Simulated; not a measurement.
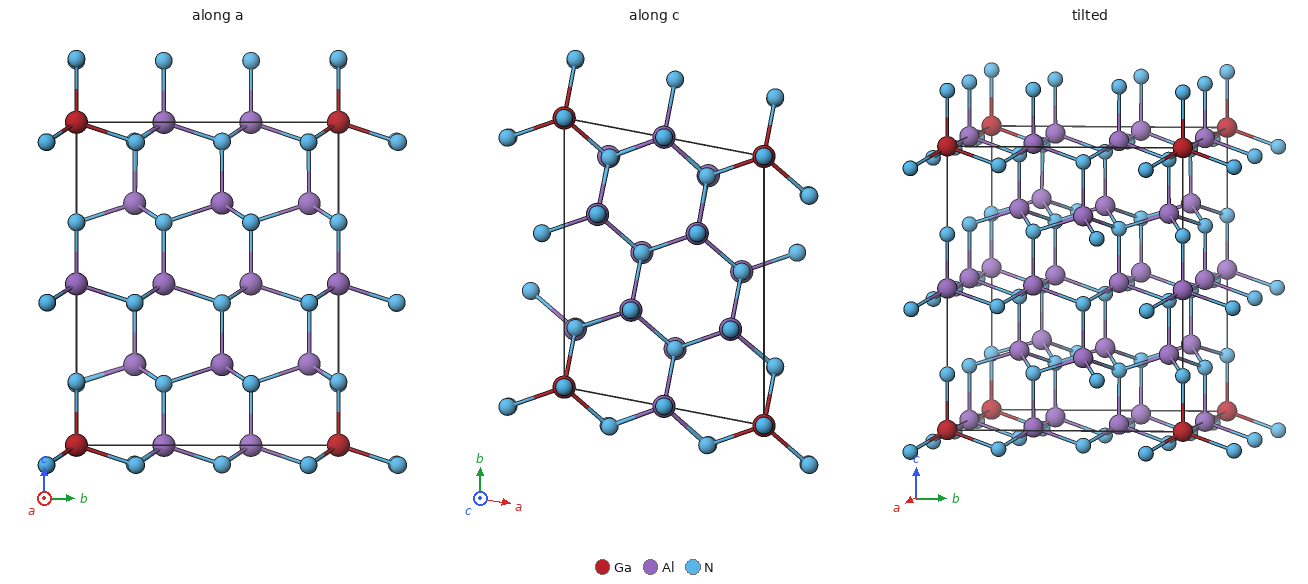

A ball-and-stick picture of a crystal structure, seen along the a axis, along the c axis and slightly off an axis. The edges of the cell (the run's own, in a reduced setting) are marked. A few atoms beyond the faces are included.

Edges and angles: a = 6.220 Å, b = 8.228 Å, c = 9.960 Å, α = 90.00°, β = 90.00°, γ = 100.89°.

The composition is Al23GaN24.

Question: To which atoms is each Al bonded?

Answer: Each Al has four N in a tetrahedral arrangement at about 1.9 Å.

Question: Describe the environment of the Ga atoms.

Answer: Four N in a tetrahedral arrangement at about 1.9 Å.

Question: How far does the bonding extend?

Answer: The bonds build a three-dimensional framework.

Provenance: a structure as deposited in the Crystallography Open Database, repeated into a supercell with a point defect put in. The atoms were relaxed in a fixed cell with the program, DFT, PBE, plane-wave PAW, scalar-relativistic, frozen cores.

At this level of theory the cell isn't at rest (compressed, at 5 GPa), so its distances can differ from those at equilibrium, the more so the softer the solid.

Run time: the run behind this (48 atoms in its input) took 89 s (wall time) on 4 threads of Intel Xeon 6975P-C (Granite Rapids), with a peak memory of 2.6 GiB. Command: `dft run input.yaml --threads 4 --pin off --max-ram 8192MiB --backend cpu --events-out ev --progress --plain --runs-dir out`. The host was shared, so the time is rough. The program was a development build.
